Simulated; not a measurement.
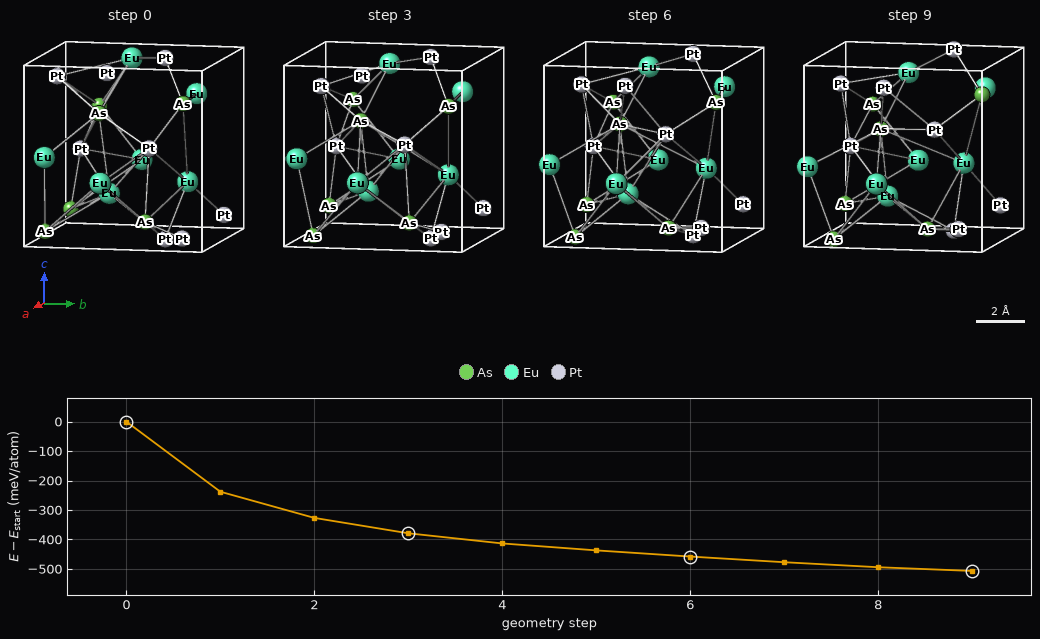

Frames of a relaxation of an amorphous cell of composition EuAsPt (coarse preliminary run), marked on the history of the run. A ball-and-stick model of the cell of the calculation, seen slightly off an axis.

Computed with DFT PBEsol, scalar-relativistic, plane waves, PAW. Settings: plane-wave cutoff 420 eV; k-point mesh 1 × 1 × 1; occupations gaussian; smearing width 0.1 eV; collinear spin; atoms relaxed in a fixed cell; force threshold 0.3 eV/Å; at most 10 steps.

Q: Describe the path.

A: The relaxation stopped without meeting its thresholds, so the last structure isn't shown to be converged. It used up its limit of 10 steps. Over 9 geometry steps the energy falls by 507 meV per atom. Largest force component: 6 eV/Å at the start, 0.39 eV/Å at the end. An Eu atom moves most: 0.95 Å along [1 0 2]. Largest moves by element: Eu 0.95 Å, As 0.88 Å, Pt 0.87 Å. The cell stays as it was. Some distances before and after: Eu–Eu 3.548 → 4.802 Å, Pt–Pt 4.011 → 2.895 Å, As–Pt 3.115 → 4.161 Å, Eu–Pt 4.035 → 3.017 Å. New near contacts form, among them: Eu–Pt (3.83 → 2.98 Å), Eu–Pt (4.03 → 3.02 Å), Pt–Pt (3.42 → 2.65 Å). Near contacts open, among them: Eu–Pt (2.95 → 3.87 Å). Among the angles between lasting bonds that change: As–Eu–Pt 100.0° → 147.8°, As–Pt–As 95.2° → 137.8°, Eu–As–Pt 98.7° → 140.5°. From step 0 to 3: As and Pt atoms move most (0.50 Å), energy −379 meV per atom. From step 3 to 6: a Pt atom moves most (0.52 Å), energy −79.0 meV per atom. From step 6 to 9: an As atom moves most (0.54 Å), energy −48.9 meV per atom.

| step | E − E(0), meV/atom | largest force component, eV/Å |
| --- | --- | --- |
| 0 | 0.00 | 5.9750 |
| 1 | -237.84 | 2.0294 |
| 2 | -326.70 | 1.0790 |
| 3 | -378.95 | 0.4948 |
| 4 | -413.43 | 0.4416 |
| 5 | -436.98 | 0.4245 |
| 6 | -457.91 | 0.5802 |
| 7 | -477.16 | 0.5777 |
| 8 | -494.15 | 0.5923 |
| 9 | -506.78 | 0.3877 |

Limits of the set-up: the periodic images lie only 7.6 Å apart, so the values are limited by the cell's size; 4f states are treated without a Hubbard U.

The PBEsol relaxation behind this (18 atoms in its input) lasted 54 s of wall time on 8 threads of Arm Neoverse V2, with a peak memory of 0.93 GiB. Command: `dft run input.yaml --threads 8 --pin off --max-ram 14336MiB --backend cpu --events-out ev --progress --plain --runs-dir out`. The host was shared, so the time is rough. The program was a development build.
